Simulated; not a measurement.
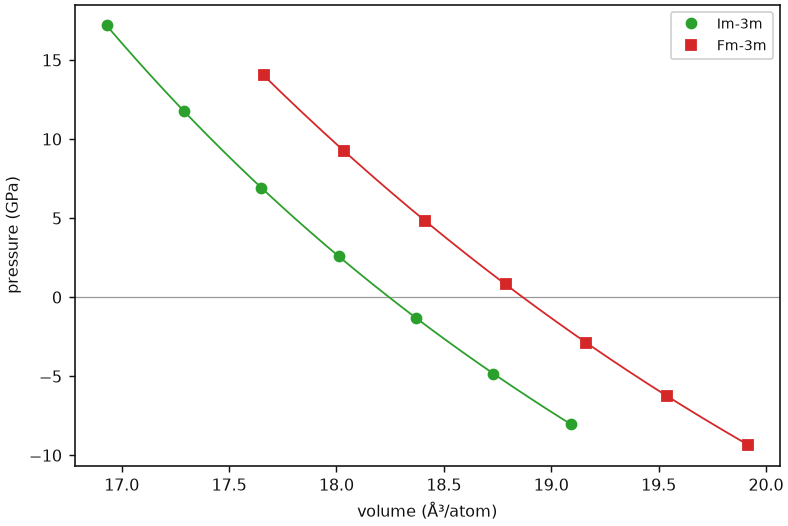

Plotted: pressure against volume, with one curve for each structure, for Ta.

Computed with an electronic-structure code: plane-wave DFT, no spin polarisation; energies at scaled volumes of the given cell, shape and fractions fixed, counted from the fit's minimum, third-order Birch-Murnaghan fit. Level: PBE.

k mesh 11×11×11; occupations Fermi–Dirac; smearing width 0.05 eV; potentials built-in PAW; wave cutoff 420 eV; density cutoff 1680 eV.

Tabulate the plotted points.

Im-3m:
```tsv
volume (Å³/atom)	pressure (GPa)
16.93	17.19
17.29	11.77
17.65	6.93
18.01	2.59
18.37	-1.31
18.73	-4.83
19.09	-8.03
```

Fm-3m:
```tsv
volume (Å³/atom)	pressure (GPa)
17.66	14.04
18.04	9.24
18.41	4.84
18.79	0.81
19.16	-2.88
19.54	-6.25
19.92	-9.32
```

Cost: of two timed runs behind this (PBE equation of state), the shorter needed 5.3 s of wall time and the longer 6.2 s, on one thread of Intel Xeon at 2.3 GHz. The hosts were shared with other jobs. The program was a development build.
